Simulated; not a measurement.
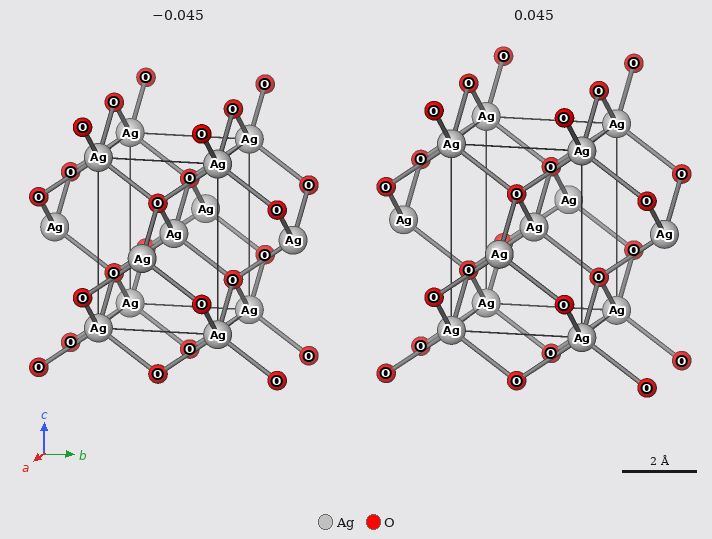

A crystal of AgO (set up in F-43m), under equal strain along all axes (cell held, atoms fixed by symmetry), with energies (extrapolated to zero smearing) counted from the relaxed crystal, which is the row at zero; the cubic crystal is set up in a tetragonal cell with a = a(cubic)/√2 and c = a(cubic). The picture shows the first and the last member. A ball-and-stick model of the cell of the calculation, seen slightly off an axis.

Computed with an electronic-structure code: DFT PBEsol, scalar-relativistic, plane waves, PAW. Set-up: plane-wave cutoff 420 eV; k-point mesh 12 × 12 × 8; occupations gaussian; smearing width 0.1 eV; no spin polarisation.

| strain | energy (meV/atom) | a (Å) | c (Å) |
| --- | --- | --- | --- |
| −0.045 | 112.67 | 3.342 | 4.727 |
| −0.03 | 46.96 | 3.395 | 4.801 |
| −0.015 | 10.98 | 3.447 | 4.875 |
| 0.0 | 0.00 | 3.500 | 4.949 |
| 0.015 | ? | ? | ? |
| 0.03 | 36.99 | 3.605 | 5.098 |
| 0.045 | 78.40 | 3.657 | 5.172 |

### Estimate the missing row from the others, and compare with the calculation.

A parabola through three neighbouring rows (−0.015, 0.0, 0.03) gives, with Lagrange weights, (−0.3333)(10.98) + (1.0000)(0.00) + (0.3333)(36.99) = 8.67 meV/atom. The calculation gives 9.83 meV/atom (a = 3.552 Å, c = 5.024 Å). The estimate is 1.16 meV/atom too low. From the first member to the last: Ag–O 2.047 → 2.240 Å.

The whole series:

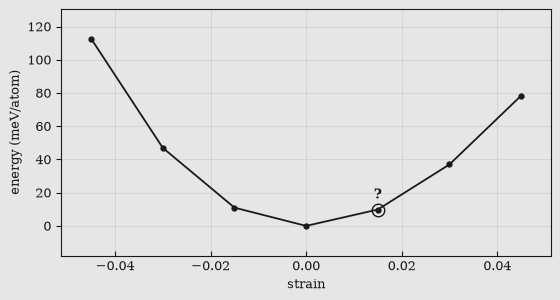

Cost: 7 of the runs behind this (PBEsol single point; inputs of 4 atoms) took 4.2 to 21 s of wall time each (median 4.9 s), on one thread (processor not recorded). The program was a development build.
